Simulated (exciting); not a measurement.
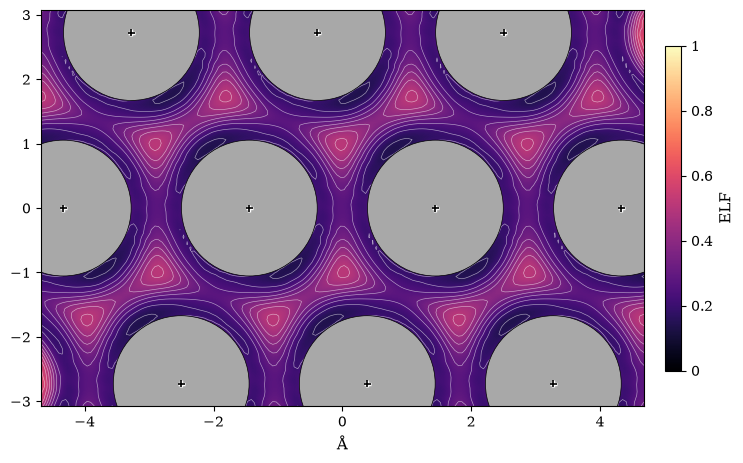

The ELF on a plane through atoms (crosses mark nuclei in the plane; grey discs cover the cores).

Level of theory: Kohn-Sham DFT of a periodic cell, PBE, all-electron LAPW+lo, shipped species files in exciting.

Candidates:
A. Pt, a = 3.92 Å, b = 3.92 Å, c = 3.92 Å, α = 90.00°, β = 90.00°, γ = 90.00°. Space group Fm-3m.
B. MnS, a = 4.95 Å, b = 4.95 Å, c = 4.95 Å, α = 90.00°, β = 90.00°, γ = 90.00°. Space group F-43m; a cell that goes back to a database of computed crystals (as listed there, or changed since), not necessarily the ambient phase; spin-polarised.
C. Ta, a = 2.80 Å, b = 2.83 Å, c = 2.89 Å, α = 109.34°, β = 108.59°, γ = 108.71°. Space group P-1.

**Which system is this?**

Candidate C: Ta on the (11̄0) plane of the conventional cell, which holds Ta. Ta–Ta (2.89 Å): the ELF is about 0.30 at the midpoint: no localised pair shows between them.

Timing: 3 timed runs behind this (PBE single point) needed 56 s to 12 min of wall time each, on one thread of Arm Neoverse V1 or Arm Neoverse V2. Launch command: `OMP_NUM_THREADS=1 exciting_smp`. The hosts were shared with other jobs.
